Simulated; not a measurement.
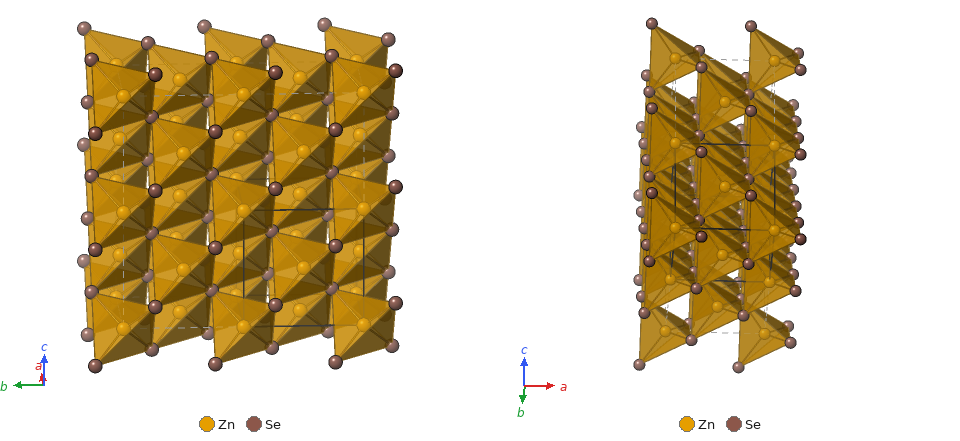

Polyhedra are drawn about Zn (bonds: Se–Zn below 2.8 Å); other atoms are plain spheres. Two views of the same piece.

System ZnSe (space group F-43m, No. 216); source of the atomic positions: a calculation's input that goes back to an entry of the Crystallography Open Database (an earlier step may have relaxed or displaced it).

Sharing among the drawn polyhedra:

```csv
site,polyhedron,corner-sharing neighbours,edge-sharing,face-sharing,bond (Å)
Zn,ZnSe4 tetrahedron,12,0,0,2.45
```

They form a three-dimensional framework of corner-sharing tetrahedra.

Run time: the PBEsol single point behind this (2 atoms in its input) took 6 s (wall time) on one thread (processor not recorded). The program was a development build.
